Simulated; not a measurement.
# Run report: HfO$_{2}$, band-structure calculation

System: HfO$_{2}$ (12 atoms in the cell).
Method: DFT, PBE, plane waves, PAW, no spin polarisation.

The structure derives from a Materials Project entry. The geometry comes from this level: r2SCAN. Figures and captions count atoms from 1; the log counts them from 0 in places.

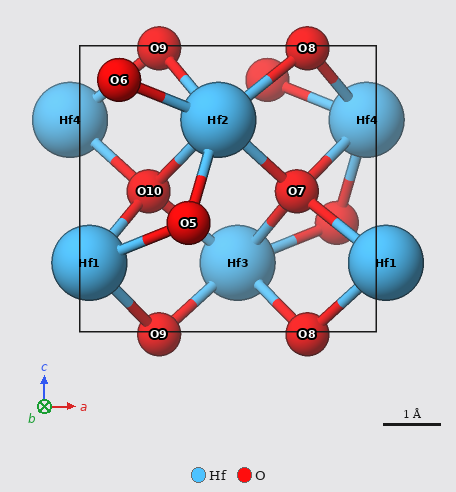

Figure 1. The structure (ball-and-stick view of the cell of the calculation, along the b axis; atoms are numbered from 1 in the order of the input).

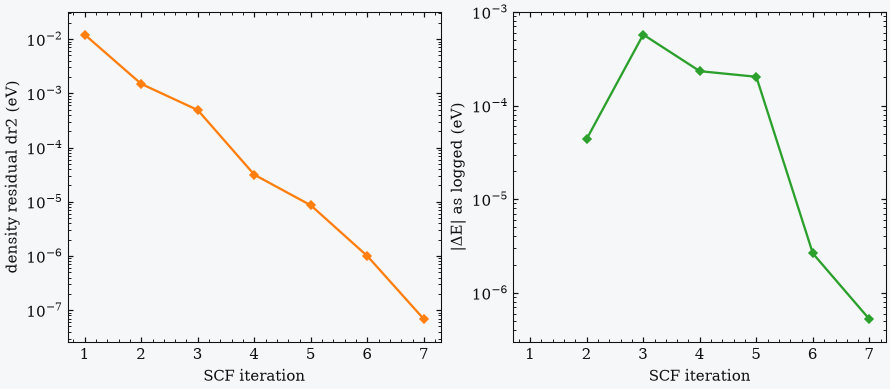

Figure 2. Convergence of the self-consistent field: density residual dr2 and size of the energy change against the SCF iteration. The residual falls at every step.

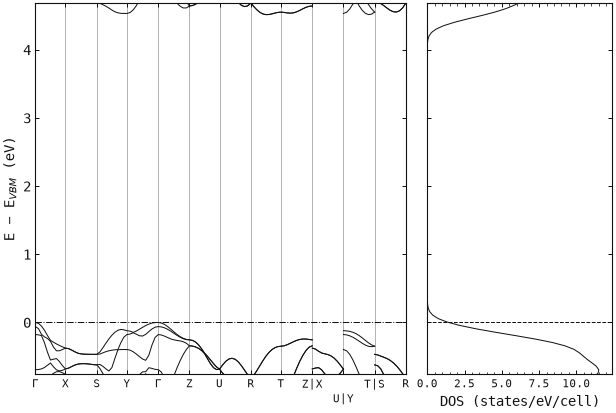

Figure 3. Band structure along Γ–X–S–Y–Γ–Z–U–R–T–Z|X–U|Y–T|S–R and density of states (the curve is built from the levels of the k mesh with Gaussians 0.3 eV wide, which also blur the band edges), with energies from the valence-band top. There is a gap of 4.52 eV on this path, indirect, from Γ to between R and T.

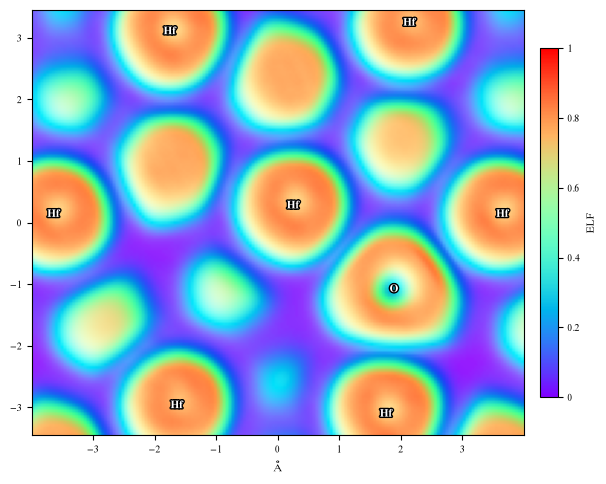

Figure 4. Electron localisation function on the (111) plane of the conventional cell. The section cuts through Hf and O sites. Hf–O (2.03 Å): the ELF peaks at about 0.85 in the valence shell of O, 0.6 Å from its nucleus, and drops to about 0.20 between the two atoms. Hf–O (2.14 Å): the ELF peaks at about 0.85 in the valence shell of O, 0.6 Å from its nucleus, and drops to about 0.20 between the two atoms. The strong features right at Hf lie inside the PAW spheres (semicore, d or f shells) and say nothing about bonding. The fields are those of the smooth PAW valence density.

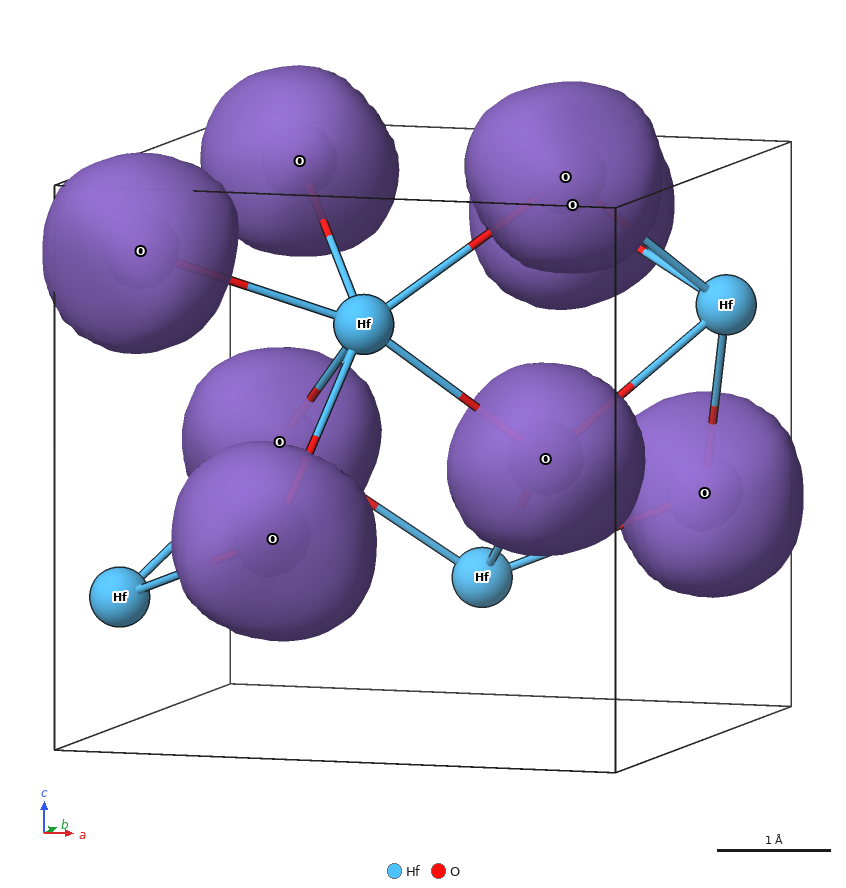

Figure 5. Isosurface of the ELF at 0.65 (purple), seen slightly off an axis. Core shells and regions of very low density are left out. Sticks mark near contacts. The outline is the cell set on symmetry axes. Profiles from the grid: Hf–O (2.03 Å): the ELF peaks at about 0.85 in the valence shell of O, 0.6 Å from its nucleus, and drops to about 0.20 between the two atoms. Hf–O (2.12 Å): the ELF peaks at about 0.85 in the valence shell of O, 0.6 Å from its nucleus, and drops to about 0.20 between the two atoms.

These pictures come from the run below.

Input file:
```yaml
crystal:
  lattice:
    - [5.246505414, 0.0, 0.0]
    - [0.0, 5.0303679133, 0.0]
    - [0.0, 0.0, 5.0592999164]
  atoms:
    - { symbol: Hf, position: [0.0325089217, 0.267018087, 0.2410877183] }
    - { symbol: Hf, position: [0.4674910783, 0.267018087, 0.7410877183] }
    - { symbol: Hf, position: [0.5325089217, 0.732981913, 0.2410877183] }
    - { symbol: Hf, position: [0.9674910783, 0.732981913, 0.7410877183] }
    - { symbol: O, position: [0.3670345754, 0.0700138337, 0.3807677172] }
    - { symbol: O, position: [0.1329654246, 0.0700138337, 0.8807677172] }
    - { symbol: O, position: [0.7321739055, 0.4610930297, 0.4911445644] }
    - { symbol: O, position: [0.7678260945, 0.4610930297, 0.9911445644] }
    - { symbol: O, position: [0.2678260945, 0.5389069703, 0.9911445644] }
    - { symbol: O, position: [0.2321739055, 0.5389069703, 0.4911445644] }
    - { symbol: O, position: [0.8670345754, 0.9299861663, 0.3807677172] }
    - { symbol: O, position: [0.6329654246, 0.9299861663, 0.8807677172] }
kpoints:
  mp_grid: { grid: [6, 6, 6] }
  band_path:
    path:
      - [[0.0, 0.0, 0.0], [0.5, 3.624236811803e-34, -2.767862849887e-18], [0.5, 0.5, -2.767862849887e-18], [4.804993488633e-50, 0.5, 3.977925185823e-34], [0.0, 0.0, 0.0], [-2.688089221109e-34, -4.257633054003e-50, 0.5], [0.5, 3.624236811803e-34, 0.5], [0.5, 0.5, 0.5], [-2.688089221109e-34, 0.5, 0.5], [-2.688089221109e-34, -4.257633054003e-50, 0.5]]
      - [[0.5, 3.624236811803e-34, -2.767862849887e-18], [0.5, 3.624236811803e-34, 0.5]]
      - [[4.804993488633e-50, 0.5, 3.977925185823e-34], [-2.688089221109e-34, 0.5, 0.5]]
      - [[0.5, 0.5, -2.767862849887e-18], [0.5, 0.5, 0.5]]
    npoints: 10
hamiltonian:
  xc: pbe
scf:
  occupations: { method: fermi_dirac, width: 0.02 }
  n_extra_bands: 7
output:
  forces: true
  stress: true
  eigenvalues: true
  write_density: true
  write_potential: true
  elf: true
  volumetric_format: npy
```

Command:
```bash
dft run input.yaml --threads 4 --pin off --max-ram 7372MiB --backend cpu --events-out ev --progress --plain --runs-dir out
```

What the program printed:
```
scf.n_extra_bands = 7 over 76 filled bands (N_el = 152.0): the run solves 83 bands
Engine: dft, x86_64-unknown-linux-gnu
Pseudopotentials: kind: paw
Pseudopotential: Hf, paw, valence charge 26, recommended cutoff 420 eV (normal), Hf.paw
Pseudopotential: O, paw, valence charge 6, recommended cutoff 420 eV (normal), O.paw
Functional definition: PBE
  parameter kappa = 0.804
  parameter beta = 0.06672455060314922
  exchange = pbe_x(kappa = kappa, mu = beta*pi^2/3)
  correlation = pbe_c(beta = beta)
Crystal: 12 atoms, lattice volume = 133.524 Å³
Basis set: ecut = 420 eV, 2597 PW (Γ), exchange–correlation on 72×72×72 points (8 copies of the dense FFT grid, shifted against one another)
Bands: 83, of which v1, the nominal top of the filled ones, is band 76 counted from 1 (75 counted from 0)
Symmetry: 4 space group operations
Space group: Pca21 (ITA 29), of the structure as read, at distance tolerance 5.1e-5 Å
k-points: 64 of 216 (time reversal used)
Non-local potential: Hf, projectors of the file, l = 0: 3, l = 1: 2, l = 2: 2, l = 3: 3
Non-local potential: O, projectors of the file, l = 0: 2, l = 1: 2, l = 2: 1
PAW form: soft (Blöchl's): semilocal exchange-correlation on the pseudo side does not see the compensation charge
PAW one-centre angular grid: Hf, 590 points (default); XC on 64 Gauss nodes
PAW one-centre angular grid: O, 110 points (default); XC on 64 Gauss nodes
Initial density: superposition of atomic densities (neutral atoms: chi_scale 0, normalization atom), corrected by the library's trained network
Initial wavefunctions: pseudopotential atomic-orbital guess
Functional: x = pbe(κ = 0.804, μ = 0.2195149727645171), c = pbe(β = 0.06672455060314922)
SCF iter   1: F=—  HF=-67446.340856 eV  |F-HF|=—  |Δ(HF+E_count)|=         —  Δρ=3.51e-3  dr2=1.21e-2  ethr=1.77e-3  ⟨swp⟩=5.7  Hψ=17358  notcnv=0
preconditioner: auto → Resta (q_TF=auto, 2.788 Å⁻¹)  ε∞=6.2  [insulator: Δε(μ)=4.480 eV  Ē_g=16.958 eV  σ=0.020 eV  W_gap=1.00  n_scr=52 (ndim 8)  ℏωp=38.6 eV  f_vac=0.039  D(μ)=0.00/eV (n_scr^D=0)  ε∞_Penn≈6.2]
SCF iter   2: F=—  HF=-67446.340812 eV  |F-HF|=—  |Δ(HF+E_count)|=   4.40e-5  Δρ=1.64e-3  dr2=1.49e-3  ethr=7.95e-6  ⟨swp⟩=2.0  Hψ=10671  notcnv=0  defer=145
SCF iter   3: F=—  HF=-67446.341385 eV  |F-HF|=—  |Δ(HF+E_count)|=   5.73e-4  Δρ=7.61e-4  dr2=4.90e-4  ethr=9.83e-7  ⟨swp⟩=2.1  Hψ=7117  notcnv=0  defer=145
SCF iter   4: F=—  HF=-67446.341618 eV  |F-HF|=—  |Δ(HF+E_count)|=   2.33e-4  Δρ=1.39e-4  dr2=3.15e-5  ethr=3.22e-7  ⟨swp⟩=2.0  Hψ=9137  notcnv=0  defer=145
SCF iter   5: F=—  HF=-67446.341821 eV  |F-HF|=—  |Δ(HF+E_count)|=   2.03e-4  Δρ=8.71e-5  dr2=8.57e-6  ethr=2.07e-8  ⟨swp⟩=2.0  Hψ=10025  notcnv=0  defer=145
SCF iter   6: F=—  HF=-67446.341818 eV  |F-HF|=—  |Δ(HF+E_count)|=   2.63e-6  Δρ=2.72e-5  dr2=9.92e-7  ethr=5.64e-9  ⟨swp⟩=2.0  Hψ=9528  notcnv=0  defer=145
SCF iter   7: F=-67446.341819 eV  HF=-67446.341819 eV  |F-HF|=1.48e-9  |Δ(HF+E_count)|=   5.22e-7  Δρ=7.50e-6  dr2=6.80e-8  ethr=6.58e-11  ⟨swp⟩=11.4  Hψ=42473  notcnv=0
SCF 1 converged in 7 iterations: F = -67446.341819 eV  dr2 = 6.80e-8
  greatest PAW one-centre occupation: 0.999 electrons in one spin orbital (limit 2), on the Hf atom at site 0 (counted from 0), in its partial waves of l = 0
NSCF: frozen V_eff on 124 k-points
SCF converged after 7 iterations
Free energy (F): -67446.341819 eV
Harris-Foulkes:  -67446.341819 eV  (|F-HF|=1.48e-9)
Internal energy: -67446.341819 eV  (E = F + TS)
E sigma→0 (E₀):  -67446.341819 eV
Fermi energy:    17.151332 eV
--- Per-component energies (eV) ---
  E_band       = 128.183049
  E_kinetic    = 3092.218781
  E_local      = -23535.017570  (includes V_loc(G=0)·N_el)
  E_nonlocal   = -4587.324869
  E_hartree    = 10783.120804
  E_xc         = -1792.383468
  E_vxc        = -1820.895611  (∫ρ·V_xc dr)
  E_paw        = -28974.458728  (= ΣΔE_a)
  E_vpaw       = 5412.933926  (= ΣTr[D̂ρ^β])
  E_aug_tail   = 0.019815  (compensation charges beyond the density's cutoff)
  E_ewald      = -22432.516582
  E_smearing   = -0.000000  (= −TS)
  E_closure    = 0.000000  (closes the sum)
  Σ components = -67446.341819   (vs F -67446.341819, Δ=0.00e0)
--- Forces (eV/Å), atoms counted from 1 ---
  atom   1  Hf    -0.01134411     0.01597451     0.04009346
  atom   2  Hf     0.01134411     0.01597451     0.04009346
  atom   3  Hf    -0.01134411    -0.01597451     0.04009346
  atom   4  Hf     0.01134411    -0.01597451     0.04009346
  atom   5  O      0.00708125     0.02476548    -0.00317712
  atom   6  O     -0.00708125     0.02476548    -0.00317712
  atom   7  O      0.02532914    -0.04544557    -0.03689916
  atom   8  O     -0.02532914    -0.04544557    -0.03689916
  atom   9  O     -0.02532914     0.04544557    -0.03689916
  atom  10  O      0.02532914     0.04544557    -0.03689916
  atom  11  O      0.00708125    -0.02476548    -0.00317712
  atom  12  O     -0.00708125    -0.02476548    -0.00317712
  max |Σ_I F_I| component: 6.87e-5 eV/Å
--- Stress (GPa, compression-positive) ---
        5.820560       0.000000       0.000000
        0.000000       5.887952       0.000000
        0.000000       0.000000       5.617341
  P = ⅓ Tr σ = 5.7753 GPa (57.753 kbar)
--- Band table (eV; the first three rows and the last of 64) ---
  k-point 0: bands = ["-45.4467", "-45.4273", "-45.4272", "-45.4254", "-14.5228", "-14.4989", "-14.4940", "-14.2387", "-14.1981", "-14.1773", "-14.1641", "-14.1557", "-14.1478", "-14.0441", "-14.0346", "-14.0336", "-3.2550", "-1.8667", "-1.6654", "-1.6547", "-1.1704", "-1.0825", "-1.0204", "-0.9474", "4.6757", "4.6803", "4.6843", "4.6863", "4.6886", "4.6911", "4.6931", "4.6936", "4.6945", "4.6988", "4.7001", "4.7028", "4.7055", "4.7077", "4.7110", "4.7116", "4.7157", "4.7160", "4.7179", "4.7227", "4.7294", "4.7320", "4.7325", "4.7364", "4.7539", "4.7676", "4.7693", "4.8438", "9.4032", "9.4941", "9.6302", "10.2857", "10.4517", "10.5084", "11.8025", "11.8675", "11.8897", "11.9009", "12.4000", "12.6815", "12.8242", "13.0084", "13.1034", "13.3101", "13.5102", "13.7025", "13.8168", "13.9896", "14.2524", "14.7680", "14.8852", "14.9452", "19.8738", "20.1316", "20.2588", "20.6484", "20.7621", "20.9011", "20.9058"]
  k-point 1: bands = ["-45.4453", "-45.4273", "-45.4272", "-45.4268", "-14.4965", "-14.4817", "-14.4786", "-14.2648", "-14.1924", "-14.1845", "-14.1830", "-14.1556", "-14.1288", "-14.0614", "-14.0518", "-14.0412", "-3.1372", "-1.8498", "-1.6985", "-1.6673", "-1.2395", "-1.0767", "-1.0210", "-0.9806", "4.6741", "4.6811", "4.6820", "4.6863", "4.6882", "4.6904", "4.6932", "4.6952", "4.6956", "4.6986", "4.7002", "4.7025", "4.7049", "4.7066", "4.7106", "4.7120", "4.7144", "4.7182", "4.7214", "4.7251", "4.7309", "4.7314", "4.7315", "4.7344", "4.7523", "4.7679", "4.7691", "4.8356", "9.5400", "9.5521", "9.7306", "10.3314", "10.5570", "10.7441", "11.5683", "11.6230", "11.8432", "11.9625", "12.2069", "12.7006", "12.7549", "12.9487", "13.0333", "13.4759", "13.5524", "13.7930", "13.8765", "13.9535", "13.9601", "14.7172", "14.8368", "14.8737", "19.7840", "20.1264", "20.2050", "20.6464", "20.7117", "20.9197", "20.9706"]
  k-point 2: bands = ["-45.4414", "-45.4307", "-45.4273", "-45.4272", "-14.4459", "-14.4259", "-14.4242", "-14.3257", "-14.2381", "-14.1896", "-14.1789", "-14.1738", "-14.1109", "-14.0957", "-14.0717", "-14.0604", "-2.8129", "-1.9294", "-1.8061", "-1.7019", "-1.2770", "-1.0706", "-1.0609", "-1.0267", "4.6723", "4.6765", "4.6846", "4.6847", "4.6854", "4.6894", "4.6913", "4.6933", "4.7001", "4.7014", "4.7026", "4.7027", "4.7045", "4.7081", "4.7107", "4.7118", "4.7181", "4.7198", "4.7210", "4.7235", "4.7285", "4.7299", "4.7355", "4.7359", "4.7533", "4.7639", "4.7740", "4.8139", "9.5831", "9.8884", "10.3556", "10.3701", "10.7316", "11.1634", "11.1643", "11.2630", "11.4743", "11.9823", "12.1753", "12.4081", "12.8002", "12.8733", "13.0785", "13.1357", "13.1950", "13.5562", "13.9379", "13.9878", "14.3499", "14.6772", "14.7376", "14.7482", "19.5994", "19.8809", "20.1525", "20.4280", "20.9308", "20.9665", "21.0393"]
  k-point 63: bands = ["-45.4316", "-45.4316", "-45.4316", "-45.4316", "-14.4986", "-14.4986", "-14.4986", "-14.4986", "-14.1076", "-14.1076", "-14.1076", "-14.1076", "-14.0778", "-14.0778", "-14.0778", "-14.0778", "-2.1459", "-2.1459", "-2.1459", "-2.1459", "-1.0374", "-1.0374", "-1.0374", "-1.0374", "4.6790", "4.6790", "4.6790", "4.6790", "4.6928", "4.6928", "4.6928", "4.6928", "4.7020", "4.7020", "4.7020", "4.7020", "4.7083", "4.7083", "4.7083", "4.7083", "4.7210", "4.7210", "4.7210", "4.7210", "4.7343", "4.7343", "4.7343", "4.7343", "4.7610", "4.7610", "4.7610", "4.7610", "10.6336", "10.6336", "10.6336", "10.6336", "11.0627", "11.0627", "11.0627", "11.0627", "12.0655", "12.0655", "12.0655", "12.0655", "12.8181", "12.8181", "12.8181", "12.8181", "13.4697", "13.4697", "13.4697", "13.4697", "14.1217", "14.1217", "14.1217", "14.1217", "19.6318", "19.6318", "19.6318", "19.6318", "20.8636", "20.8636", "20.8636"]
```

File v_z.tsv:
```
# z_ang	v_es[eV]	v_tot[eV]
# format = dft-planar-average/11
# xc	pbe
# density_cutoff_ev	1680
# datasets	Hf=:simpson_from_first_knot:soft	O=:simpson_from_first_knot:soft
# lattice	5.246505414	0.000000000	0.000000000
# lattice	0.000000000	5.030367913	0.000000000
# lattice	0.000000000	0.000000000	5.059299916
# sites	12
# site	72	0.170558234	1.343199217	1.219735073
# site	72	2.452694473	1.343199217	3.749385031
# site	72	2.793810941	3.687168696	1.219735073
# site	72	5.075947180	3.687168696	3.749385031
# site	8	1.925648887	0.352195343	1.926418080
# site	8	0.697603820	0.352195343	4.456068038
# site	8	3.841354359	2.319467582	2.484847654
# site	8	4.028403762	2.319467582	5.014497612
# site	8	1.405151055	2.710900332	5.014497612
# site	8	1.218101652	2.710900332	2.484847654
# site	8	4.548901594	4.678172571	1.926418080
# site	8	3.320856527	4.678172571	4.456068038
0.000000	1.178188e1	1.942739e-1
0.140536	1.252873e1	1.519186e0
0.281072	1.266748e1	2.103027e0
0.421608	1.241314e1	2.131045e0
0.562144	1.186503e1	1.706790e0
0.702681	1.086937e1	5.894928e-1
0.843217	9.704204e0	-1.003089e0
0.983753	8.911861e0	-2.353217e0
1.124289	8.478734e0	-3.427068e0
1.264825	8.064250e0	-4.369805e0
1.405361	7.357145e0	-5.384091e0
1.545897	6.906161e0	-6.049118e0
1.686433	7.042209e0	-6.002827e0
1.826969	7.556579e0	-5.537392e0
1.967506	8.089788e0	-4.968573e0
2.108042	8.853348e0	-4.027449e0
2.248578	9.737940e0	-2.836182e0
2.389114	1.067727e1	-1.464202e0
2.529650	1.178188e1	1.942739e-1
2.670186	1.252873e1	1.519186e0
2.810722	1.266748e1	2.103027e0
2.951258	1.241314e1	2.131045e0
3.091794	1.186503e1	1.706790e0
3.232331	1.086937e1	5.894928e-1
3.372867	9.704204e0	-1.003089e0
3.513403	8.911861e0	-2.353217e0
3.653939	8.478734e0	-3.427068e0
3.794475	8.064250e0	-4.369805e0
3.935011	7.357145e0	-5.384091e0
4.075547	6.906161e0	-6.049118e0
4.216083	7.042209e0	-6.002827e0
4.356619	7.556579e0	-5.537392e0
4.497155	8.089788e0	-4.968573e0
4.637692	8.853348e0	-4.027449e0
4.778228	9.737940e0	-2.836182e0
4.918764	1.067727e1	-1.464202e0
```

Summary:

```csv
quantity,value
outcome,converged
space group (tolerance 0.01 Å),Pca2₁ (29)
electrons treated,152
free energy,−67446.3418 eV
Fermi energy,17.151 eV
gap on the k-point mesh,4.44 eV
pressure,5.78 GPa
largest force (length of the vector),0.064 eV/Å
hardware,"4 threads of Intel Xeon (Granite Rapids), 96 GiB of memory available, shared host"
wall time,24 s (CPU time 85 s)
peak memory,1.3 GiB
```

Notes:

Spin–orbit coupling is left out, which matters for Hf. The cell is under a pressure of 5.8 GPa at this level, so it is not at its volume of zero pressure.
